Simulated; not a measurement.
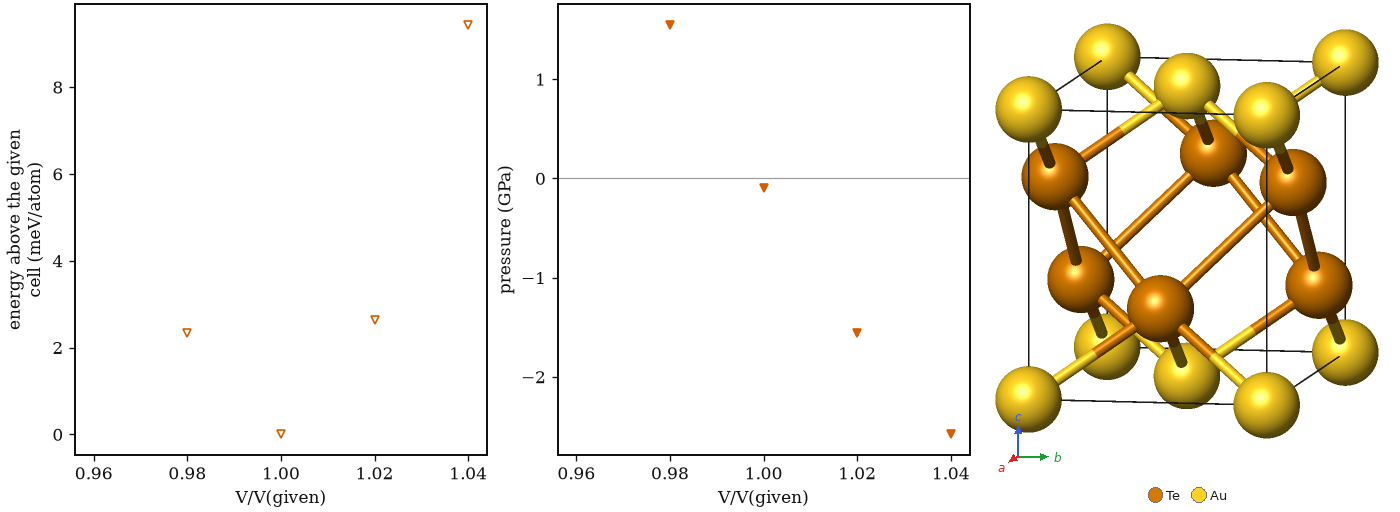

The figure shows the energy above the given cell and pressure against V/V(given) for Te₂Au, space group C2/m (No. 12). The conventional cell is drawn beside the plot.

The given structure:
```
CELL_PARAMETERS angstrom
3.62587 -2.09021 -0.00375
3.62587 2.09021 -0.00375
-0.00899 0.00000 5.04018
ATOMIC_POSITIONS crystal
Te 0.66419 0.66419 0.70703
Te 0.33581 0.33581 0.29297
Au 0.00000 0.00000 0.00000
```

How it was computed, with an electronic-structure code: plane-wave density functional theory, PAW datasets, Gaussian smearing 0.05 eV: equation of state, the given zero-pressure cell scaled in volume with shape and atoms relaxed (as far as symmetry leaves them free). Level: PBE with D4, no spin polarisation. The state reached is without moments.

```json
{"setting": "exact exchange fraction", "value": "0"}
{"setting": "fraction rule", "value": "fixed"}
{"setting": "exchange screening", "value": "0 1/Å"}
{"setting": "wave cutoff", "value": "420 eV"}
{"setting": "k mesh", "value": "6×6×6"}
```

V(given) is 25.47 Å³/atom.

The point at V/V(given) 0.96 is left out of the plot. What does the calculation give there?

| V/V(given) | energy above the given cell (meV/atom) | pressure (GPa) |
| --- | --- | --- |
| 0.96 | 10.17 | 3.38 |

Limits of the calculation: no spin-orbit coupling, which matters for these elements.

Run times: 5 of the runs behind this (inputs of 3 atoms) needed 10 to 23 s of wall time each (median 12 s), on 4 threads of Arm Neoverse V1. Launch command: `dft run input.yaml --threads 4 --pin off --max-ram 8192MiB --backend cpu --events-out ev --progress --plain --runs-dir out`. The hosts were shared with other jobs. The program was a development build.
